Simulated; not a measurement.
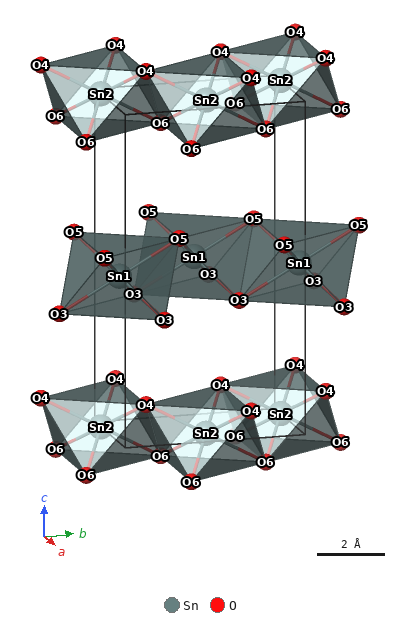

The structure (polyhedral view of the cell 2 times as large as that of the calculation, set on its symmetry axes, seen slightly off an axis; polyhedra are completed across the faces of the cell; atoms are numbered from 1 in the order of the input). An atom can appear more than once, as a periodic image.

**Mending a single-point calculation on SnO₂**

System: SnO₂ (6 atoms in the cell).
Method of run 1: DFT, PBEsol, dispersion d3bj, plane waves, PAW, PAW set soft_1, Ueff = 30 eV on O f.

The structure derives from a Materials Project entry. Text and figures count atoms from 1; the logs count them from 0 in places.

### Input file, run 1
```yaml
crystal:
  lattice:
    - [3.2310136259, 0.0, 0.0]
    - [-1.615506813, 2.79813988, 0.0]
    - [0.0, 0.0, 10.2823205925]
  atoms:
    - { symbol: Sn, position: [-0.1948457596, 0.0, 0.5] }
    - { symbol: Sn, position: [0.1948457596, 0.0, 0.0] }
    - { symbol: O, position: [0.469054501, 0.3333333333, 0.4003665319] }
    - { symbol: O, position: [0.8642788324, 0.3333333333, 0.0996334681] }
    - { symbol: O, position: [0.1357211676, 0.6666666667, 0.5996334681] }
    - { symbol: O, position: [0.530945499, 0.6666666667, 0.9003665319] }
basis:
  ecutwfc: 520.0
kpoints:
  mp_grid: { grid: [12, 12, 4] }
hamiltonian:
  xc: pbesol
  pseudopotentials: { kind: paw, paw: { folder: soft_1 } }
  dispersion: d3bj
  hubbard: { sites: [{ species: O, l: f, u_eff: 30.0 }] }
scf:
  occupations: { method: gaussian, width: 0.05 }
  max_iter: 50
output:
  forces: true
  eigenvalues: true
  stress: true
```

Command:
```bash
dft run input.yaml --threads 2 --pin off --max-ram 4096MiB --backend cpu --events-out ev --progress --plain --runs-dir out
```

Hardware: 2 threads of Arm Neoverse N1, 98 GiB of memory available, shared host.

### Output (run 1)
```
Error: inconsistent input (hamiltonian.hubbard.sites[].l, hamiltonian.hubbard.sites[].shell): the file of O doesn't list 4f, and it can't be added: PBE doesn't bind the shell 4f of the free atom, whose level lies at +1.15 eV. Type an atom or ion with it (hamiltonian.pseudopotentials.projection_atoms), take another file or name another shell
```

### What should be changed in this input?

A setting was made wrong on purpose: a U on a shell that isn't there (`hamiltonian.hubbard`). The program refused the input: “inconsistent input (hamiltonian.hubbard.sites[].l, hamiltonian.hubbard.sites[].shell): the file of O doesn't list 4f, and it can't be added: PBE doesn't bind the shell 4f of the free atom, whose level lies at +1.15 eV …”

A run of the same system that converges differs from this input as follows (lines with − go, lines with + come):
```diff
-  hubbard: { sites: [{ species: O, l: f, u_eff: 30.0 }] }
-  max_iter: 50
```

### Output, shortened to warnings, some set-up lines, iterations and results (run 2)
```
Warning: [file] the record states the generating functional pbe (its physics header spells it `PBE`), which answers neither for hamiltonian.xc's functional nor for the pbesol family's — results may be inconsistent (PPs are generated against a specific XC)
Warning: [file] the record states the generating functional pbe (its physics header spells it `PBE`), which answers neither for hamiltonian.xc's functional nor for the pbesol family's — results may be inconsistent (PPs are generated against a specific XC)
Basis set: ecut = 520 eV, 2475 PW (Γ), exchange–correlation on 50×50×160 points (8 copies of the dense FFT grid, shifted against one another)
Symmetry: 4 space group operations
k-points: 129 of 576 (time reversal used)
Initial density: superposition of atomic densities (chi_scale 0.1, normalization cell, long waves kept (reshape's long-wave potential 0.14 eV rms))
[...]
SCF iter   1: F=—  HF=-14143.553536 eV  |F-HF|=—  |Δ(HF+E_count)|=         —  Δρ=5.43e-2  dr2=2.15e0  ethr=3.10e-3  ⟨swp⟩=6.4  Hψ=19716  notcnv=0
SCF iter   2: F=—  HF=-14143.104847 eV  |F-HF|=—  |Δ(HF+E_count)|=   4.49e-1  Δρ=2.85e-2  dr2=5.71e-1  ethr=3.10e-3  ⟨swp⟩=3.0  Hψ=9036  notcnv=0  defer=252
SCF iter   3: F=—  HF=-14142.993467 eV  |F-HF|=—  |Δ(HF+E_count)|=   1.11e-1  Δρ=7.38e-3  dr2=5.92e-2  ethr=1.10e-3  ⟨swp⟩=3.0  Hψ=7525  notcnv=0  defer=123
SCF iter   4: F=—  HF=-14142.988046 eV  |F-HF|=—  |Δ(HF+E_count)|=   5.42e-3  Δρ=2.61e-3  dr2=4.66e-3  ethr=1.14e-4  ⟨swp⟩=2.0  Hψ=6179  notcnv=0  defer=123
SCF iter   5: F=—  HF=-14142.991174 eV  |F-HF|=—  |Δ(HF+E_count)|=   3.13e-3  Δρ=7.68e-4  dr2=5.46e-4  ethr=8.97e-6  ⟨swp⟩=2.0  Hψ=5722  notcnv=0  defer=123
SCF iter   6: F=—  HF=-14142.992501 eV  |F-HF|=—  |Δ(HF+E_count)|=   1.33e-3  Δρ=1.13e-4  dr2=1.68e-5  ethr=1.05e-6  ⟨swp⟩=2.0  Hψ=6045  notcnv=0  defer=123
SCF iter   7: F=—  HF=-14142.992594 eV  |F-HF|=—  |Δ(HF+E_count)|=   9.31e-5  Δρ=2.46e-5  dr2=6.82e-7  ethr=3.24e-8  ⟨swp⟩=2.7  Hψ=7729  notcnv=0  defer=123
SCF iter   8: F=-14142.992596 eV  HF=-14142.992596 eV  |F-HF|=2.58e-8  |Δ(HF+E_count)|=   1.98e-6  Δρ=5.73e-6  dr2=2.38e-8  ethr=1.92e-10  ⟨swp⟩=12.7  Hψ=21750  notcnv=0
SCF 1 converged in 8 iterations: F = -14142.992596 eV  dr2 = 2.38e-8
SCF converged after 8 iterations
Free energy (F): -14142.992596 eV
Harris-Foulkes:  -14142.992596 eV  (|F-HF|=2.58e-8)
Internal energy: -14142.992596 eV  (E = F + TS)
E sigma→0 (E₀):  -14142.992596 eV
Fermi energy:    6.081316 eV
--- Per-component energies (eV) ---
  E_band       = -315.515617
  E_kinetic    = 1007.369932
  E_local      = -4776.074621  (includes V_loc(G=0)·N_el)
  E_nonlocal   = 504.389241
  E_hartree    = 2148.575578
  E_xc         = -529.061623
  E_vxc        = -520.152359  (∫ρ·V_xc dr)
  E_paw        = -9225.518193  (= ΣΔE_a)
  E_vpaw       = -828.202163  (= ΣTr[D̂ρ^β])
  E_aug_tail   = 0.000952  (compensation charges beyond the density's cutoff)
  E_ewald      = -3272.509399
  E_disp       = -0.875295  (pairwise vdW)
  E_core_change = 0.710831  (= ΣΔE_core)
  E_smearing   = -0.000000  (= −TS)
  E_closure    = -0.000000  (closes the sum)
  Σ components = -14142.992596   (vs F -14142.992596, Δ=0.00e0)
--- Forces (eV/Å), atoms counted from 1 ---
  atom   1  Sn    -0.11098301    -0.00000000     0.00000000
  atom   2  Sn     0.11098301     0.00000000     0.00000000
  atom   3  O      0.03606999    -0.00773410     0.48849899
  atom   4  O     -0.03606999    -0.00773410    -0.48849899
  atom   5  O      0.03606999     0.00773410    -0.48849899
  atom   6  O     -0.03606999     0.00773410     0.48849899
  max |Σ_I F_I| component: 1.39e-17 eV/Å
--- Stress (GPa, compression-positive) ---
       -7.580258       0.000000       0.000000
        0.000000      -7.918094      -0.000000
        0.000000       0.000000      -5.250371
  P = ⅓ Tr σ = -6.9162 GPa (-69.162 kbar)
```

### The two runs side by side

| quantity | run 1 | run 2 |
| --- | --- | --- |
| outcome | refused | converged |
| free energy per atom (eV) | – | −2357.1654 |
| gap on the mesh (eV) | – | 1.99 |
| pressure (GPa) | – | −6.92 |
| volume per atom (Å³) | – | 15.49 |
| largest force (eV/Å) | – | 0.490 |
| SCF iterations | – | 8 |
| irreducible k-points | – | 129 |
| plane waves at Γ | – | 2475 |

Notes on run 2: Warnings of the run: the PAW datasets were made with another functional. The cell is under a tension of 6.9 GPa at this level, so it is not at its volume of zero pressure.
